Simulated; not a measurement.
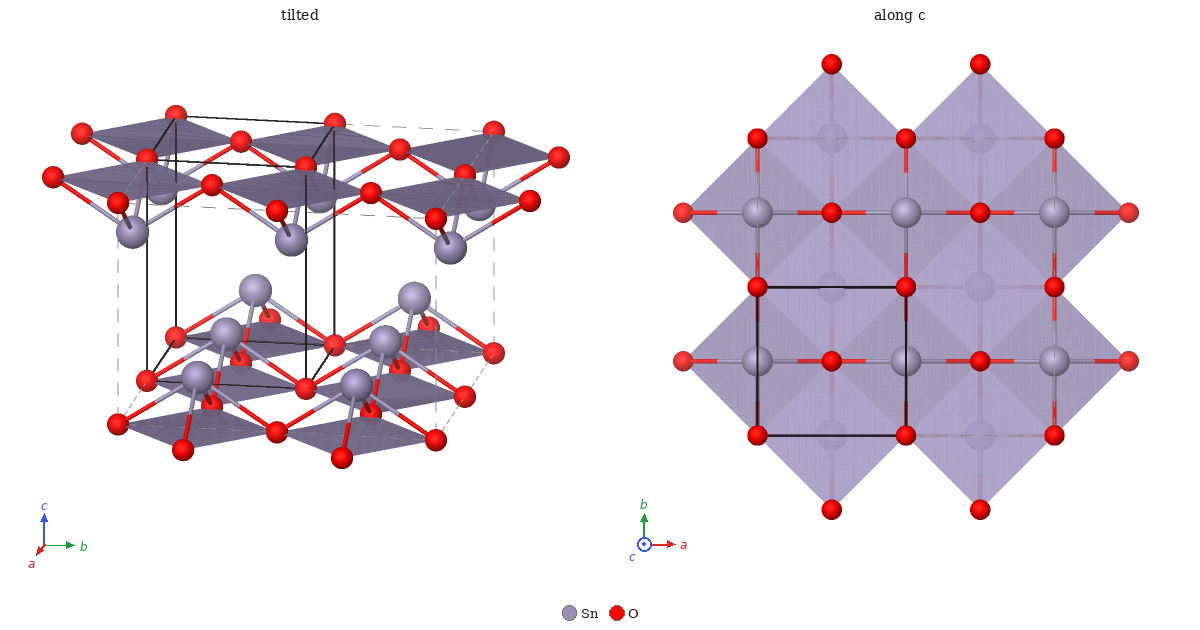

Shown here is a polyhedral view of the crystal, taken slightly off an axis and along the c axis. 2×2×1 cells are drawn; the solid outline is the conventional unit cell. Some atoms of the next cells are drawn as well. Cell: a = 3.656 Å, b = 3.656 Å, c = 5.210 Å, α = 90.00°, β = 90.00°, γ = 90.00°.

Describe the crystal.

- It has the composition SnO.
- The symmetry is that of P4/nmm (No. 129), on a primitive tetragonal lattice.
- It has 4 atoms to the cell (2 Sn, 2 O).
- Sn is linked to four O at about 2.2 Å. The neighbours of O are four Sn in a tetrahedral arrangement at about 2.2 Å.
- The contacts within bonding distance build SnO layers parallel to (001).

Starting structure: a structure listed in the Materials Project. It was relaxed with DFT r2SCAN, scalar-relativistic, plane waves, PAW under a constraint or pressure on the cell, so some stress remains.

At this level of theory the cell isn't at rest (compressed, at 5 GPa), so its distances can differ from those at equilibrium, the more so the softer the solid.

Cost: the r2SCAN cell relaxation behind this (4 atoms in its input) took 2.1 min (wall time) on one thread of Intel Xeon Platinum 8488C (Sapphire Rapids), with a peak memory of 0.66 GiB. The host was shared, and the program was a development build.
